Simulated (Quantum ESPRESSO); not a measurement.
**Relaxation of cell and atoms of BaTiO$_{3}$**

- system: BaTiO$_{3}$ (5 atoms in the cell)
- method: Kohn-Sham DFT of a periodic cell, revPBE with D4, PseudoDojo 0.4.1 SR PBE standard, no spin polarisation (Quantum ESPRESSO 7.5)

The structure derives from an entry of the Crystallography Open Database.

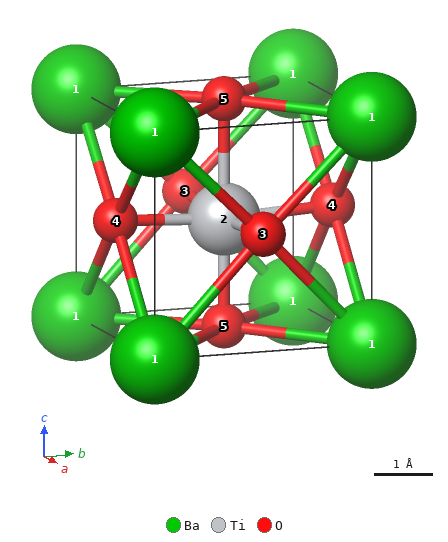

Figure 1. The structure (ball-and-stick view of the cell of the calculation, seen slightly off an axis; atoms are numbered from 1 in the order of the input).

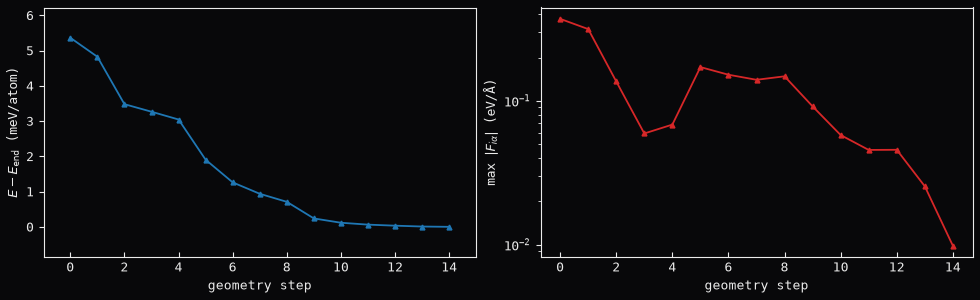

Figure 2. Progress of the relaxation, step by step (steps are counted from 0).

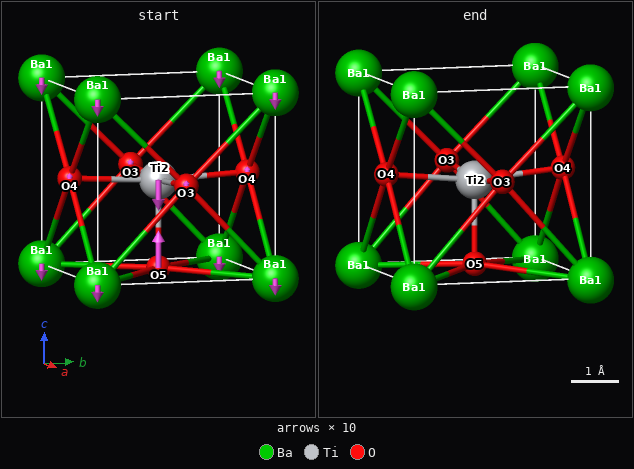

Figure 3. Before (left) and after (right) the relaxation, at one scale (ball-and-stick view of the cell of the calculation, seen slightly off an axis). The pink arrows give the displacements (without the part carried along by the change of the cell), magnified 10 times. The atom that moves furthest relative to the cell is O5 (0.081 Å). By element the largest moves are O 0.081 Å, Ti 0.067 Å, Ba 0.037 Å. The drawn cell changes as follows: a = b 4.000 → 3.971 Å (−0.7 %), c 4.018 → 4.160 Å (+3.5 %); the volume changes by +2.1 %. Among the contacts that change: Ti2–O5 2.126 → 2.348 Å, Ba1–O3 2.884 → 2.964 Å, Ba1–O5 2.829 → 2.815 Å, Ti2–O3 2.003 → 1.995 Å. Among the angles that change: Ba1–O5–Ba1 176.9° → 172.0°, Ti2–O3–Ti2 173.8° → 169.0°, O3–Ti2–O3 173.8° → 169.0°. The space group stays P4mm (No. 99). After 14 geometry steps the energy has fallen by 5.4 meV per atom. Largest force component: 0.37 eV/Å at the start, 0.0098 eV/Å at the end. (Atoms are counted from 1 in the order of the input.)

These pictures come from the run below.

**Input file**
```python
import numpy as np
from ase.calculators.espresso import Espresso, EspressoProfile
from ase import Atoms

atoms = Atoms(['Ba', 'Ti', 'O', 'O', 'O'],
              cell=[[3.9998, 0.0, 0.0], [0.0, 3.9998, 0.0], [0.0, 0.0, 4.018]],
              scaled_positions=[[0.0, 0.0, 0.0], [0.5, 0.5, 0.49], [0.0, 0.5, 0.517], [0.5, 0.0, 0.517], [0.5, 0.5, 0.019]],
              pbc=True)

input_data = {
    'control': {'calculation': 'scf', 'prefix': 'pwscf', 'outdir': './tmp', 'tprnfor': True, 'tstress': True, 'disk_io': 'low'},
    'system': {'ecutwfc': 84.0, 'nbnd': 28, 'input_dft': 'revpbe', 'occupations': 'smearing', 'smearing': 'fd', 'degauss': 0.00367493},
    'electrons': {'conv_thr': 1e-09, 'electron_maxstep': 120, 'mixing_beta': 0.5},
}
pseudopotentials = {'Ba': 'Ba.upf', 'O': 'O.upf', 'Ti': 'Ti.upf'}
profile = EspressoProfile(command='pw.x', pseudo_dir='pseudo')
dft = Espresso(profile=profile, input_data=input_data, pseudopotentials=pseudopotentials, kpts=(7, 7, 7), koffset=(0, 0, 0))
from ase.calculators.mixing import SumCalculator
from dftd4.ase import DFTD4
d4 = DFTD4(method='revpbe')
atoms.calc = SumCalculator([dft, d4])

from ase.optimize import BFGS
from ase.filters import FrechetCellFilter
done = BFGS(FrechetCellFilter(atoms), trajectory='opt.traj').run(fmax=0.02, steps=30)
print('converged', done)
print('cell (A)', np.round(atoms.cell.cellpar(), 5))
print(f'energy {atoms.get_potential_energy():.8f} eV')
print('forces (eV/A)')
print(np.round(atoms.get_forces(), 6))
print('stress (eV/A^3, Voigt)')
print(np.round(atoms.get_stress(), 8))
print(f'Fermi level {dft.get_fermi_level():.4f} eV')
print(f'D4 part {d4.get_potential_energy(atoms):.8f} eV')
atoms.write('final.traj')
```

Command:
```bash
OMP_NUM_THREADS=1 python run.py
```

**The program's output**
```
Step          Energy          fmax
BFGS:    0    -3741.798992        0.372078
BFGS:    1    -3741.801689        0.315802
BFGS:    2    -3741.808411        0.233115
BFGS:    3    -3741.809482        0.183552
BFGS:    4    -3741.810585        0.158594
BFGS:    5    -3741.816291        0.173758
BFGS:    6    -3741.819502        0.154830
BFGS:    7    -3741.821118        0.143459
BFGS:    8    -3741.822261        0.152015
BFGS:    9    -3741.824616        0.094384
BFGS:   10    -3741.825226        0.059781
BFGS:   11    -3741.825494        0.047181
BFGS:   12    -3741.825642        0.047323
BFGS:   13    -3741.825763        0.026375
BFGS:   14    -3741.825805        0.010177
converged True
cell (A) [ 3.97124  3.97124  4.16027 90.      90.      90.     ]
energy -3741.82580483 eV
forces (eV/A)
[[ 0.        0.        0.007119]
 [-0.       -0.       -0.005341]
 [ 0.       -0.       -0.005804]
 [-0.        0.       -0.005804]
 [-0.       -0.        0.009829]]
stress (eV/A^3, Voigt)
[ 0.00031395  0.00031395  0.0003767  -0.         -0.          0.        ]
Fermi level 11.2859 eV
D4 part -1.85758229 eV
```

**Key numbers**

| quantity | value |
| --- | --- |
| outcome | converged |
| space group (tolerance 0.01 Å) | P4mm (99) |
| electrons treated | 40 |
| free energy | −3741.8261 eV |
| dispersion energy | −1.8576 eV |
| Fermi energy | 11.286 eV |
| gap on the k-point mesh | 1.99 eV |
| pressure | −0.05 GPa |
| final volume | 65.61 Å³ |
| largest force (length of the vector) at the end | 0.010 eV/Å |
| final cell | a = 3.971 Å, b = 3.971 Å, c = 4.160 Å, α = 90.00°, β = 90.00°, γ = 90.00° |
| hardware | 1 thread of Arm Neoverse V2, 24 GiB of memory available, shared host |
| wall time | 23 min |
| peak memory | 0.18 GiB |

The record of the run, not the program, notes: potentials made for another functional. Points of doubt noted for this run: potentials made for another functional.
